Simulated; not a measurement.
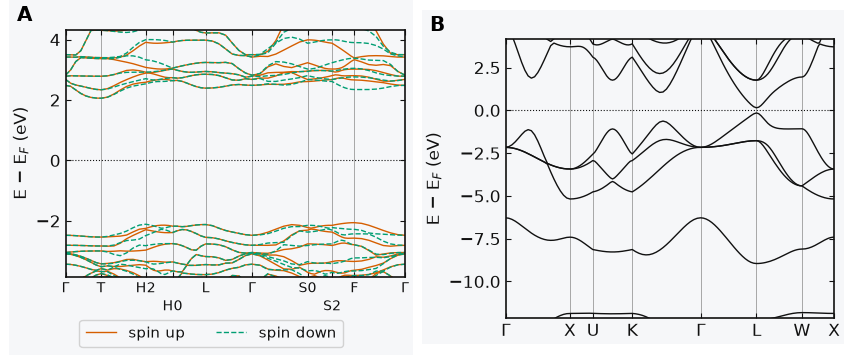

Two computed band structures (energies from the Fermi level, put mid-gap where there is a gap).

Match each plot to its system.
1. FeCO$_{3}$, space group R-3c, 10 atoms in the cell, a database entry, rescaled; PBE+U, the program
2. PbS, space group Fm-3m (No. 225), 2 atoms in the cell, a database entry, rescaled; LDA, the program

Answer. A is 1 (FeCO$_{3}$: gap 4.1 eV, path Γ–T–H2–H0–L–Γ–S0–S2–F–Γ); B is 2 (PbS: gap 0.3 eV, path Γ–X–U–K–Γ–L–W–X).

Timing: of two timed runs behind this, the shorter needed 17 s of wall time and the longer 2.1 min, on 1 to 2 threads of Arm Neoverse N1 or Arm Neoverse V1. Shared hosts; development build.
